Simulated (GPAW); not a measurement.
# ZnS (F-43m) in GPAW: notebook, part 3 of 3

GPAW 26.7.0. Earlier steps stand in the parts before.

## Step 5: Band structure, PBE

File run.py:

```python
from ase.dft.bandgap import bandgap
from ase.io import read, write
from ase.units import GPa
from gpaw import GPAW, PW, setup_paths

setup_paths.insert(0, '.')

atoms = read('ZnS.xyz')

calc = GPAW(mode=PW(600),
            xc='PBE',
            kpts={'size': (7, 7, 7), 'gamma': True},
            occupations={'name': 'fermi-dirac', 'width': 0.05},
            nbands=18,
            convergence={'density': 1e-05, 'energy': 1e-05},
            maxiter=150,
            txt='gpaw.txt')
atoms.calc = calc
energy = atoms.get_potential_energy()
forces = atoms.get_forces()
stress = atoms.get_stress()
calc.write('gs.gpw')
write('result.traj', atoms)
print(f'Energy: {energy:.6f} eV')
print('Forces (eV/A):')
print(forces.round(4))
print('Stress (GPa):', (stress / GPa).round(3))
print('Fermi level:', round(calc.get_fermi_level(), 4), 'eV')
print(f'Gap: {bandgap(calc)[0]:.4f} eV, direct: {bandgap(calc, direct=True)[0]:.4f} eV')

path = atoms.cell.bandpath('GXWKGLUWLK,UX', npoints=80, eps=1e-4)
bs_calc = calc.fixed_density(kpts=path, symmetry='off', nbands=28,
                             convergence={'bands': 'CBM+6.0', 'eigenstates': 1e-6}, txt='bands.txt')
bs = bs_calc.band_structure()
bs.write('bs.json')
print(f'Gap on the path: {bandgap(bs_calc)[0]:.4f} eV')
```

File ZnS.xyz:

```xyz
2
Lattice="0.0000000000 2.7020000000 2.7020000000 2.7020000000 0.0000000000 2.7020000000 2.7020000000 2.7020000000 0.0000000000" Properties=species:S:1:pos:R:3 pbc="T T T"
Zn     4.0530000000      4.0530000000      4.0530000000
S      0.0000000000      0.0000000000      0.0000000000
```

Potentials or basis: PAW data sets generated in the run's folder for this functional, pw.

On the command line:

```sh
gpaw-setup -f PBE S Zn
OMP_NUM_THREADS=1 python run.py
```

gpaw.txt:

```text
__  _  _
 | _ |_)|_||  |
 |__||  | ||/\| - 26.7.0

Input parameters:
  mode=PW(ecut=600.0),
  convergence={'density': 1e-05, 'energy': 1e-05},
  kpts=MonkhorstPack(size=(7, 7, 7), gamma=True),
  maxiter=150,
  nbands=18,
  occupations=Occupations(name='fermi-dirac', width=0.05),
  xc=XC(name='PBE')

Diagonalizing LCAO Hamiltonian
Converting LCAO to pw mode

                    Zn

       S

Atoms  # Å, Bohr magnetons
|   | symbol |        x |        y |        z |    initial magnetic moments |
|---|--------|----------|----------|----------|-----------------------------|
| 0 |     Zn | 4.053000 | 4.053000 | 4.053000 | ( 0.0000,  0.0000,  0.0000) |
| 1 |      S | 0.000000 | 0.000000 | 0.000000 | ( 0.0000,  0.0000,  0.0000) |

Unit cell  # Å
| periodic |        x |        y |        z |  lengths |    angles |
|----------|----------|----------|----------|----------|-----------|
|      yes | 0.000000 | 2.702000 | 2.702000 | 3.821205 | 60.000000 |
|      yes | 2.702000 | 0.000000 | 2.702000 | 3.821205 | 60.000000 |
|      yes | 2.702000 | 2.702000 | 0.000000 | 3.821205 | 60.000000 |

Number of symmetries: 24
Symmetry operations  # r_c * U_cc + t_c -> r_c
|    | kind |            matrix            |
|----|------|------------------------------|
|  0 |  E   |  1, 0, 0,  0, 1, 0,  0, 0, 1 |
|  1 |  σ   |  1, 0, 0,  0, 0, 1,  0, 1, 0 |
|  2 |  σ   |  1, 0,-1,  0, 1,-1,  0, 0,-1 |
|  3 |  C3  |  1, 0,-1,  0, 0,-1,  0, 1,-1 |
|  4 |  C3  |  1,-1, 0,  0,-1, 1,  0,-1, 0 |
|  5 |  σ   |  1,-1, 0,  0,-1, 0,  0,-1, 1 |
|  6 |  σ   |  0, 1, 0,  1, 0, 0,  0, 0, 1 |
|  7 |  C3  |  0, 1, 0,  0, 0, 1,  1, 0, 0 |
|  8 |  C2  |  0, 1,-1,  1, 0,-1,  0, 0,-1 |
[... 145 lines left out ...]
maximum number of iterations: 150

SCF iterations
|iter     | |      energy | eigst |  dens |
|---------|-|-------------|-------|-------|
|iter:   1| |   -7.290376 | -0.08 |       |
|iter:   2| |   -7.204108 | -1.82 | -1.18 |
|iter:   3| |   -6.919505 | -1.50 | -1.23 |
|iter:   4| |   -6.920081 | -2.66 | -1.79 |
|iter:   5| |   -6.921551 | -3.64 | -2.23 |
|iter:   6| |   -6.921502 | -4.31 | -3.01 |
|iter:   7| |   -6.921526c| -5.20 | -3.53 |
|iter:   8| |   -6.921533c| -5.85 | -3.87 |
|iter:   9| |   -6.921533c| -8.04c| -4.90 |
|iter:  10| |   -6.921533c| -7.58c| -5.36c|

Converged in 10 steps
Energy contributions relative to reference atoms: (reference = -59718.947564)

Energy contributions:
  Kinetic:          10.983576
  Coulomb:          -9.313337
  Zero:              0.056305
  External:          0.000000
  Xc:               -8.648077
  Entropy:          -0.000000
  Spinorbit:         0.000000
  ----------------------------
  Free energy:      -6.921533
  Extrapolated:     -6.921533

dipole moment: (-14.590454, -14.590454, -14.590454)  # |e|*Ang

Fermi level: 4.697
Eigenvalues  # (at kpt = [0.000, 0.000, 0.000])
| band index |      eig [eV] | occ [0-2] |
|------------|---------------|-----------|
|          0 |        -9.387 |     2.000 |
|          1 |        -2.563 |     2.000 |
|          2 |        -2.563 |     2.000 |
|          3 |        -2.563 |     2.000 |
|          4 |        -2.069 |     2.000 |
|          5 |        -2.069 |     2.000 |
[... 10 lines left out ...]
|         16 |        18.294 |     0.000 |
|         17 |        18.294 |     0.000 |

Gap: 2.104 eV
Transition (v -> c):
  (s=0, k=0, n=8, [0.00, 0.00, 0.00]) -> (s=0, k=0, n=9, [0.00, 0.00, 0.00])
No difference between direct/indirect transitions

Forces  # eV/Ang
|       x |        y |       z |
|---------|----------|---------|
| 0.00000 |  0.00000 | 0.00000 |  # Zn   0
| 0.00000 | -0.00000 | 0.00000 |  # S    1

Stress tensor  # eV/Ang^3
|         x |         y |         z |
|-----------|-----------|-----------|
| -0.010165 |  0.000000 | -0.000000 |
|  0.000000 | -0.010165 |  0.000000 |
| -0.000000 |  0.000000 | -0.010165 |

# Writing to gs.gpw (mode='')
```

bands.txt:

```text
Diagonalizing LCAO Hamiltonian
Converting LCAO to pw mode
convergence criteria:
- Maximum integral of absolute [eigenst]ate change: 1e-06 eV^2 / valence electron
maximum number of iterations: 150

SCF iterations
|iter     | |      energy | eigst |  dens |
|---------|-|-------------|-------|-------|
|iter:   1| |             | +0.54 |       |
[... 86 lines left out ...]
         [0.40277778, 0.40277778, 0.69444444],
         [0.38888889, 0.38888889, 0.72222222],
         [0.375     , 0.375     , 0.75      ],
         [0.625     , 0.25      , 0.625     ],
         [0.59375   , 0.1875    , 0.59375   ],
         [0.5625    , 0.125     , 0.5625    ],
         [0.53125   , 0.0625    , 0.53125   ],
         [0.5       , 0.        , 0.5       ]])),
  maxiter=150,
  nbands=28,
  occupations=Occupations(name='fermi-dirac', width=0.05),
  symmetry=Symmetry(point_group=False, time_reversal=False),
  xc=XC(name='PBE')
```

Run time: 52 s. Hardware: 1 thread of Arm Neoverse V1, shared host; peak memory 0.24 GiB.

What came out:

```yaml
Free_energy: -6.9215 eV
Pressure: 1.6 GPa
Band_gap_on_the_k_mesh: 2.10 eV, direct
Band_gap_along_the_path: 2.10 eV, direct
```

Levels at the corners of the path, in eV from the valence-band top:
| point | band 6 | band 7 | band 8 | band 9 | band 10 | band 11 | band 12 | band 13 |
| --- | --- | --- | --- | --- | --- | --- | --- | --- |
| Γ | -5.82 | 0.00 | 0.00 | 0.00 | 2.10 | 6.37 | 6.37 | 6.37 |
| X | -5.60 | -4.55 | -2.22 | -2.22 | 3.40 | 4.07 | 10.96 | 11.93 |
| W | -5.42 | -4.58 | -2.75 | -2.71 | 5.68 | 6.03 | 7.85 | 8.20 |
| K | -5.47 | -4.61 | -3.11 | -1.80 | 4.12 | 5.95 | 9.35 | 9.73 |
| Γ | -5.82 | 0.00 | 0.00 | 0.00 | 2.10 | 6.37 | 6.37 | 6.37 |
| L | -5.62 | -5.29 | -0.86 | -0.86 | 3.31 | 6.89 | 6.89 | 8.86 |
| U | -5.47 | -4.61 | -3.11 | -1.80 | 4.12 | 5.95 | 9.35 | 9.73 |
| W | -5.42 | -4.58 | -2.75 | -2.71 | 5.68 | 6.03 | 7.85 | 8.20 |
| L | -5.62 | -5.29 | -0.86 | -0.86 | 3.31 | 6.89 | 6.89 | 8.86 |
| K | -5.47 | -4.61 | -3.11 | -1.80 | 4.12 | 5.95 | 9.35 | 9.73 |
| U | -5.47 | -4.61 | -3.11 | -1.80 | 4.12 | 5.95 | 9.35 | 9.73 |
| X | -5.60 | -4.55 | -2.22 | -2.22 | 3.40 | 4.07 | 10.96 | 11.93 |

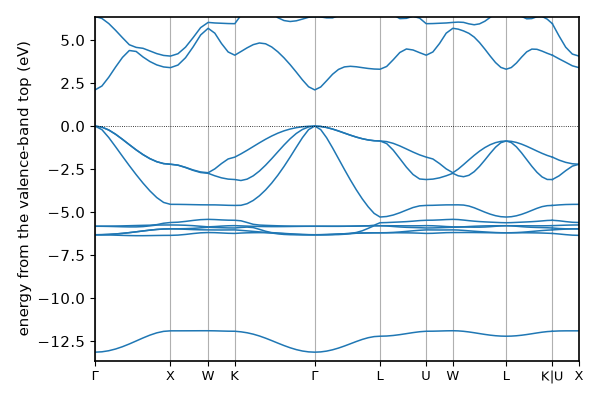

Bands along the path.

## Step 6: Band structure, LDA

Edit run.py of step 5 so:

```diff
@@ -7,6 +7,6 @@
 
-atoms = read('ZnS.xyz')
+atoms = read('POSCAR')
 
 calc = GPAW(mode=PW(600),
-            xc='PBE',
+            xc='LDA',
             kpts={'size': (7, 7, 7), 'gamma': True},
```

File POSCAR:

```
ZnS
1.0
    0.0000000000      2.7020000000      2.7020000000
    2.7020000000      0.0000000000      2.7020000000
    2.7020000000      2.7020000000      0.0000000000
Zn S
1 1
Direct
    0.7500000000      0.7500000000      0.7500000000
    0.0000000000      0.0000000000      0.0000000000
```

Potentials or basis: PAW data sets generated in the run's folder for this functional, pw.

On the command line:

```sh
gpaw-setup -f LDA S Zn
OMP_NUM_THREADS=1 python run.py
```

It took 47 s on 1 thread of Arm Neoverse V1, shared host; peak memory 0.24 GiB.

The run converged. Its results:

* Free energy: -8.2746 eV
* Pressure: -4.9 GPa
* Band gap on the k mesh: 1.86 eV, direct
* Band gap along the path: 1.86 eV, direct

Levels at the corners of the path, in eV from the valence-band top:
```csv
point,band 7,band 8,band 9,band 10,band 11,band 12
Γ,0.00,0.00,0.00,1.86,6.22,6.22
X,-4.66,-2.25,-2.25,3.18,3.88,10.69
W,-4.68,-2.80,-2.77,5.52,5.89,7.66
K,-4.71,-3.17,-1.83,3.92,5.80,9.14
Γ,0.00,0.00,0.00,1.86,6.22,6.22
L,-5.38,-0.88,-0.88,3.09,6.75,6.75
U,-4.71,-3.17,-1.83,3.92,5.80,9.14
W,-4.68,-2.80,-2.77,5.52,5.89,7.66
L,-5.38,-0.88,-0.88,3.09,6.75,6.75
K,-4.71,-3.17,-1.83,3.92,5.80,9.14
U,-4.71,-3.17,-1.83,3.92,5.80,9.14
X,-4.66,-2.25,-2.25,3.18,3.88,10.69
```

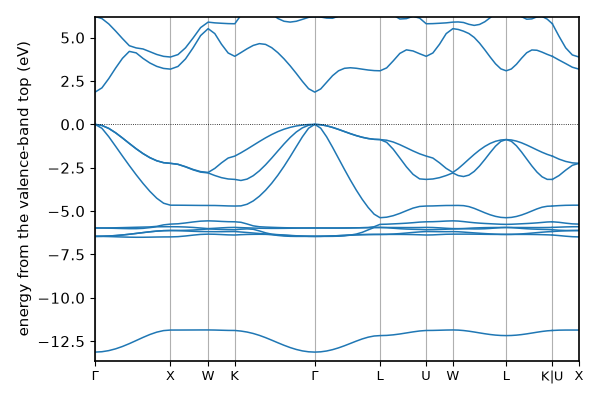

Bands along the path.

## Step 7: Overview

```csv
task,level,potentials or basis,band path,band points,gap on the mesh (eV),pressure (GPa)
band structure,PBEsol,"PAW data sets generated in the run's folder for this functional, pw","GXWKGLUWLK,UX",80,1.97,-2.0
band structure,MS2,"GPAW PAW data sets (gpaw-data 1.2.1), pw","GXWKGLUWLK,UX",60,2.46,-0.4
equation of state,LDA,"PAW data sets generated in the run's folder for this functional, pw",-,-,-,-
band structure,PBE,"PAW data sets generated in the run's folder for this functional, pw","GXWKGLUWLK,UX",80,2.10,1.6
band structure,LDA,"PAW data sets generated in the run's folder for this functional, pw","GXWKGLUWLK,UX",80,1.86,-4.9
```

Alike in all rows: no spin polarisation; cell as given; k mesh 7 × 7 × 7; cutoff (eV) 600; smearing fermi-dirac 0.05 eV.

Caveats: the PAW data sets were made with another functional, which shifts forces and pressure a little (some runs); the fit and the pressures disagree, or the minimum lies at the end of the range (some runs).

Total energies depend on the potentials used, so only differences within one code and one set of settings carry meaning.

## Step 8: Comparison with measurements

Step 2. Against the measured gap of ZnS, 3.85 eV (direct; 19 K; quoted in “Electronic, vibrational, and thermodynamic properties of ZnS (zincblende and rocksalt structure)”, 2009, arxiv:0911.5022), the calculated 1.97 eV is off by -1.88 eV. The value is that of PBEsol, without temperature or zero-point motion. Semilocal functionals fall short of measured gaps as a rule.

Step 3. A measured gap of ZnS is 3.85 eV (direct; 19 K; quoted in “Electronic, vibrational, and thermodynamic properties of ZnS (zincblende and rocksalt structure)”, 2009, arxiv:0911.5022); the calculated 2.46 eV misses it by -1.39 eV. The value is that of MS2, without temperature or zero-point motion.

Step 5. Against the measured gap of ZnS, 3.85 eV (direct; 19 K; quoted in “Electronic, vibrational, and thermodynamic properties of ZnS (zincblende and rocksalt structure)”, 2009, arxiv:0911.5022), the calculated 2.10 eV is off by -1.75 eV. The value is that of PBE, without temperature or zero-point motion. Semilocal functionals fall short of measured gaps as a rule.

Step 6. A measured gap of ZnS is 3.85 eV (direct; 19 K; quoted in “Electronic, vibrational, and thermodynamic properties of ZnS (zincblende and rocksalt structure)”, 2009, arxiv:0911.5022); the calculated 1.86 eV misses it by -1.99 eV. The value is that of LDA, without temperature or zero-point motion. Semilocal functionals fall short of measured gaps as a rule.
